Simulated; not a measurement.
```xyz
6
Lattice="0.0000 3.5577 3.5577 3.5577 0.0000 3.5577 3.5577 3.5577 0.0000" Properties=species:S:1:pos:R:3 pbc="T T T"
Ti    0.8894    0.8894    0.8894
Ti    0.8894    2.6683    2.6683
Ti    2.6683    2.6683    0.8894
Ti    2.6683    0.8894    2.6683
Co    3.5577    3.5577    3.5577
Co    5.3366    5.3366    5.3366
```

Space group Fd-3m; started from the Ti2Co prototype.

The calculation used an electronic-structure code, DFT PBE, spin-orbit coupling, plane waves, PAW.

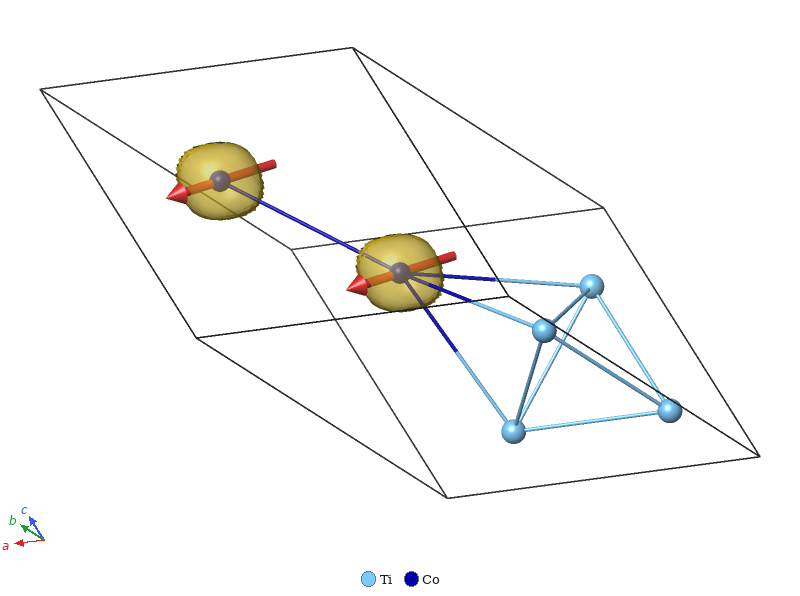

Ti2Co. Isosurface of the size of the magnetisation density at 0.3 e/Å³ (yellow), with the spin moments of the magnetic sites as arrows; seen at an oblique angle.

Core electrons are frozen (PAW), and the valence fields are smoothed inside the atomic spheres.

**Describe the magnetic structure.**

Spin moments: Co 1.2 μB. All point the same way (ferromagnetic), along [1 1 −1] of the cell.

Run time: the run behind this (6 atoms in its input, 3 SCF iterations) took 6.3 min (wall time) on 4 threads of Arm Neoverse V2, with a peak memory of 2.9 GiB. The host was shared, and the program was a development build.
